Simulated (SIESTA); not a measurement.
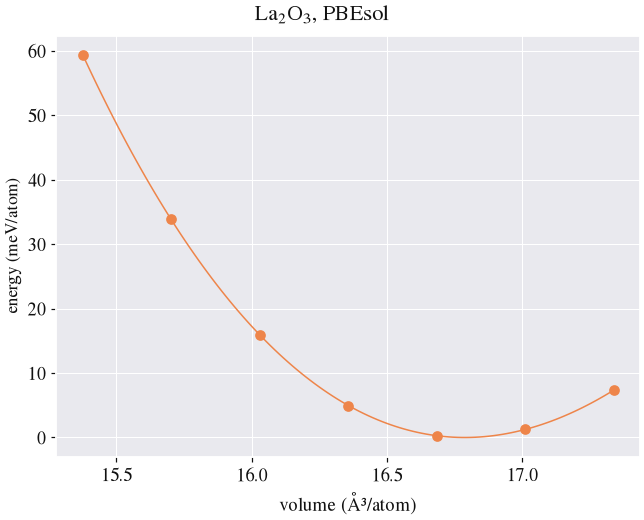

Plotted: energy against volume for La₂O₃, space group P-3m1 (No. 164).

The given structure:
```
La O
1.0
     3.93078    0.00000    0.00000
    -1.96539    3.40415    0.00000
     0.00000    0.00000    6.11195
La O
2 3
Direct
  0.33333 0.66667 0.24624
  0.66667 0.33333 0.75376
  0.00000 0.00000 0.00000
  0.33333 0.66667 0.64589
  0.66667 0.33333 0.35411
```

Method: DFT in numerical atomic orbitals with pseudopotentials, no spin polarisation; energies at scaled volumes of the given cell, shape and fractions fixed, counted from the fit's minimum, third-order Birch-Murnaghan fit (SIESTA 5.4.2). Level: PBEsol.

```
         setting                                                                     value
          k mesh                                                                     8×8×5
     occupations                                                               Fermi–Dirac
  smearing width                                                                   0.05 eV
      potentials  PseudoDojo 0.4 standard, converted to PSML, two zetas on semicore shells
program settings                                             basis DZP, mesh cutoff 800 Ry
```

From this curve and the settings, what does the calculation give for the pressure at the same points?

The pressure falls from 14.53 GPa at volume 15.38 Å³/atom to −4.13 GPa at 17.34 Å³/atom, and changes sign near 16.79 Å³/atom.

```json
{"volume (Å³/atom)": "15.38", "pressure (GPa)": "14.53"}
{"volume (Å³/atom)": "15.70", "pressure (GPa)": "10.58"}
{"volume (Å³/atom)": "16.03", "pressure (GPa)": "7.04"}
{"volume (Å³/atom)": "16.36", "pressure (GPa)": "3.77"}
{"volume (Å³/atom)": "16.68", "pressure (GPa)": "0.87"}
{"volume (Å³/atom)": "17.01", "pressure (GPa)": "-1.76"}
{"volume (Å³/atom)": "17.34", "pressure (GPa)": "-4.13"}
```

Caveats: mulliken charges mean little with such far-reaching orbitals; the atomic fractions, and in a volume scan the shape, are frozen while scaling, which makes layered, chain and framework solids too stiff.

Run time: the PBEsol equation of state behind this (5 atoms in its input) took 17 min of wall time on one thread of Arm Neoverse V2. The host was shared with other jobs.
